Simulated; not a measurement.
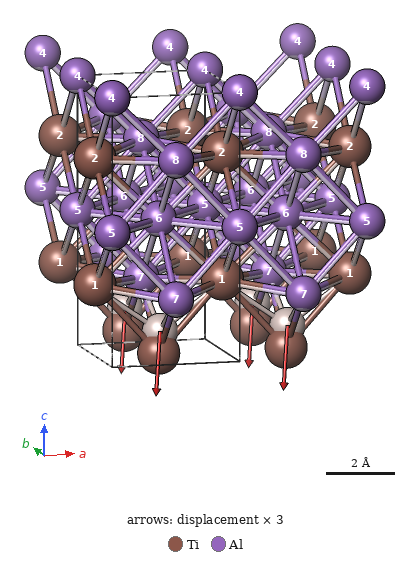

This is a relaxation of a crystal of Ti₃Al₅ (set up in P1). The starting structure is drawn faded, the final one solid; red arrows show the displacements, 3 times their true length.

Style: ball-and-stick. Shown: the cell of the calculation, repeated 2 × 2 × 1 with one cell outlined, slightly off an axis.

All numbers below come from DFT PBEsol, scalar-relativistic, plane waves, PAW. Set-up: plane-wave cutoff 420 eV; k-point mesh 10 × 8 × 4; occupations gaussian; smearing width 0.15 eV; no spin polarisation; atoms relaxed in a fixed cell; force threshold 0.01 eV/Å; at most 80 steps.

Question: Describe the change and its energy.

Answer: Over 4 accepted moves (5 points after the start) the energy falls by 2.963 eV per cell of the calculation. Largest force component: 6.7 eV/Å at the start, 0.0067 eV/Å at the end. 1 step only repeated the SCF at the same geometry. A Ti atom moves most: 0.66 Å along [−1 −2 −3]. By element the largest moves are Ti 0.66 Å, Al 0.09 Å. The lattice vectors keep their values. Near-neighbour distances that change, for instance: Al–Ti 3.463 → 2.791 Å, Ti–Ti 3.508 → 2.884 Å, Al–Ti 2.172 → 2.789 Å, Ti–Ti 2.333 → 2.883 Å. New near contacts form, among them: Al–Ti (3.46 → 2.79 Å), Ti–Ti (3.51 → 2.88 Å). The space group (tolerance 0.01 Å) goes from P1 (No. 1) to Pmmm (No. 47). The run took 96 s on 2 threads of Intel(R) Xeon(R) 6975P-C (Granite Rapids), with other jobs on the host, peak memory 0.8 GiB.
